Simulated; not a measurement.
A series of calculations on TiO2

**1. Relaxation**

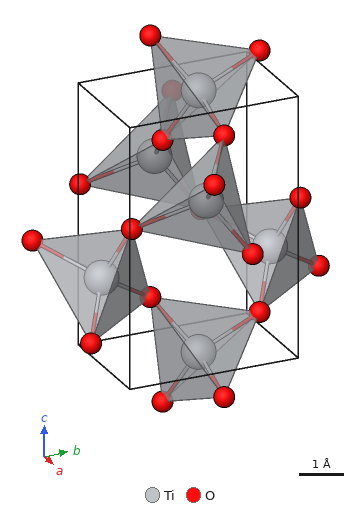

Crystalline TiO$_{2}$ (set up in P3_121) (coarse preliminary run), before the relaxation. Style: polyhedral. Shown: the cell of the calculation, slightly off an axis.

All numbers below come from an electronic-structure code, DFT r2SCAN, scalar-relativistic, plane waves, PAW.

Input
```yaml
crystal:
  lattice:
    - [5.2909998218, 0.0, 0.0]
    - [-2.6454999109, 4.5821402571, 0.0]
    - [0.0, 0.0, 6.133]
  atoms:
    - { symbol: Ti, position: [0.453, 0.0, 0.3333333333] }
    - { symbol: Ti, position: [0.0, 0.453, 0.6666666667] }
    - { symbol: Ti, position: [0.547, 0.547, 0.0] }
    - { symbol: O, position: [0.408, 0.303, 0.215] }
    - { symbol: O, position: [0.697, 0.105, 0.5483333333] }
    - { symbol: O, position: [0.895, 0.592, 0.8816666667] }
    - { symbol: O, position: [0.303, 0.408, 0.785] }
    - { symbol: O, position: [0.105, 0.697, 0.4516666667] }
    - { symbol: O, position: [0.592, 0.895, 0.1183333333] }
basis:
  ecutwfc: 500
kpoints:
  mp_grid: { grid: [6, 6, 4] }
hamiltonian:
  xc: r2scan
scf:
  occupations: { method: gaussian, width: 0.1 }
output:
  forces: true
  stress: true
  eigenvalues: true
relax:
  adjacent_minimum: "off"
  f_tol: 0.05
  max_steps: 80
  cell: { stress_tol: 0.5 }
```

Command:
```bash
dft run input.yaml --threads 2 --pin off --max-ram 5120MiB --backend cpu --events-out ev --progress --plain --runs-dir out
```

Where does the relaxation end?

Answer. The largest moves relative to the cell, 0.21 Å, are those of O4, O5, O6, O7, O8 and O9. O9 goes along [−1 −3 0]. Largest moves by element: O 0.21 Å, Ti 0.08 Å. The drawn cell changes as follows: a = b 5.291 → 5.570 Å (+5.3 %), c 6.133 → 6.056 Å (−1.3 %); the volume changes by +9.4 %. Some distances before and after: Ti1–O5 1.731 → 1.811 Å, Ti1–O4 1.880 → 1.811 Å. Bond angles that change, for instance: Ti1–O4–Ti3 137.9° → 145.0°, O4–Ti1–O9 103.6° → 108.9°, O4–Ti1–O5 114.4° → 109.1°. The space group stays P3_121 (No. 152). The energy falls by 0.570 eV per cell of the calculation in 5 accepted moves (6 points after the start). The largest force component goes from 2.2 to 0.016 eV/Å. The pressure goes from 3.93 to −0.15 GPa. At 1 point the geometry stayed and the basis and grid were re-selected for the new cell (energy shift of 7.2 meV per cell of the calculation at most each time).

Step by step:

```csv
step,"E − E(0), meV/atom","largest force component, eV/Å","pressure, GPa","volume, Å³/atom",note
0,0.00,2.1604,3.93,16.521,
1,-35.59,1.4823,1.18,16.947,
2,-58.83,0.2469,1.94,17.930,
3,-61.43,0.0725,-0.44,18.737,
4,-61.98,0.0930,0.41,18.339,
5,-62.58,0.0158,-0.14,18.080,
6,-63.38,0.0161,-0.15,18.080,"same geometry, new basis"
```

The end point in the same view:

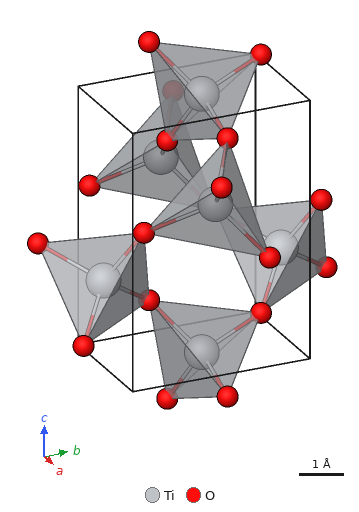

**2. Scan**

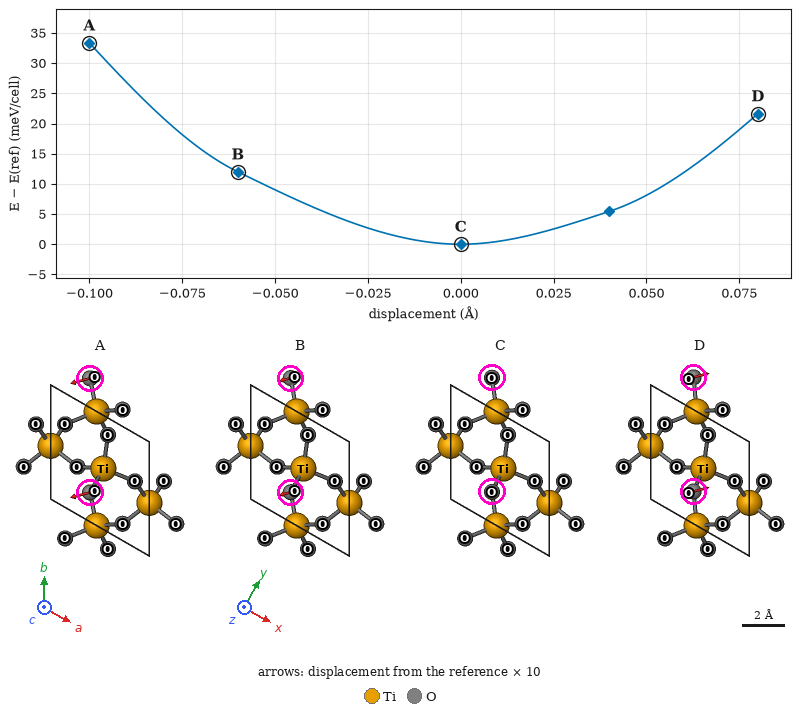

A crystal of TiO₂ (P3_121): an O atom (one in each cell of 9 atoms) is moved along Cartesian [1 1 0], all else fixed. The lettered frames are marked on the plot. The picture is a ball-and-stick view of the cell of the calculation, seen along the c axis. The ringed atoms are those of the scanned coordinate. Red arrows: displacements from the reference.

Theory: DFT r2SCAN, scalar-relativistic, plane waves, PAW. (plane-wave cutoff 500 eV; k-point mesh 6 × 6 × 4; occupations gaussian; smearing width 0.05 eV; no spin polarisation). Energies (free energies at the smearing named) are counted from the relaxed crystal.

Q: Read off the main features of the energy profile.

A: The lowest computed point lies at the displacement 0.00 Å (0.0 meV/cell). At the ends of the scan the energy is 33.3 meV/cell (−0.10 Å) and 21.6 meV/cell (0.08 Å). The curvature at zero is about 6.7 eV/Å². The distortion takes the space group from P3_121 to P1.

The computed points:

| displacement (Å) | E − E(ref) (meV/cell) |
| --- | --- |
| −0.10 | 33.3 |
| −0.06 | 12.0 |
| 0.00 | 0.0 |
| 0.04 | 5.4 |
| 0.08 | 21.6 |

**3. Scan**

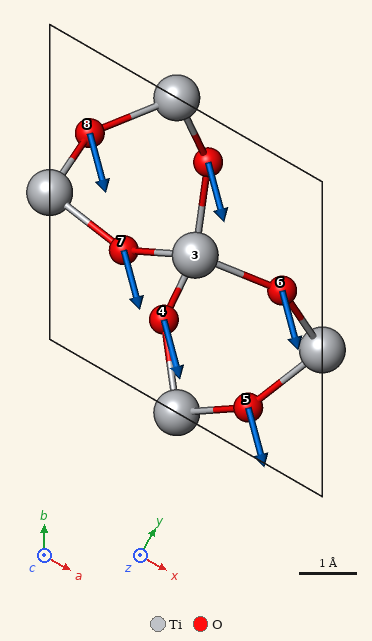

Crystalline TiO2 (P3_121): the whole O sublattice is shifted rigidly, along Cartesian [1 -1 0], all else fixed. The picture shows the reference cell. The blue arrows give the direction of positive displacement. A ball-and-stick model of the cell of the calculation, seen along the c axis.

These are results of DFT r2SCAN, scalar-relativistic, plane waves, PAW, not measurements. Set-up: plane-wave cutoff 500 eV; k-point mesh 6 × 6 × 4; occupations gaussian; smearing width 0.05 eV; no spin polarisation. Energies (free energies at the smearing named) are counted from the relaxed crystal.

```xyz
9
Lattice="5.5620 0.0000 0.0000 -2.7810 4.8168 0.0000 0.0000 0.0000 6.0602" Properties=species:S:1:pos:R:3 pbc="T T T"
Ti    2.5928    0.0000    2.0201
Ti    4.2656    2.2454    4.0402
Ti    1.4846    2.5714    0.0000
O     1.5745    1.3089    1.2945
O     3.6412    0.7091    3.3145
O     3.1273    2.7989    5.3346
O     0.3463    2.0180    4.7658
O    -1.2065    3.5079    2.7457
O     0.8602    4.1078    0.7256
```

### Give the energy at each point (the displacement: −0.100, −0.075, −0.050, 0.000, 0.025, 0.075, 0.100 Å).

```csv
displacement (Å),ΔE (meV/cell)
−0.100,307
−0.075,173
−0.050,77
0.000,0
0.025,20
0.075,183
0.100,329
```

Of the computed points the lowest is at the displacement 0.00 Å, 0 meV/cell. The end points stand at 307 meV/cell (−0.10 Å) and 329 meV/cell (0.10 Å). The curvature at zero is about 63 eV/Å² per cell. The well is nearly symmetric. At the highest point the shortest interatomic distance is 1.72 Å, against 1.81 Å in the reference. The distortion takes the space group from P3_121 to P1.

Wall times with 9 atoms in the input, where recorded: r2SCAN single point (11 runs), 4.6 s to 2.1 min each; r2SCAN cell relaxation, 3.7 min. They ran on 2 threads of various AMD EPYC, Arm Neoverse and Intel Xeon processors. The times give a sense of scale, and aren't a controlled comparison. The hosts were shared, so the times are rough. The program was a development build.
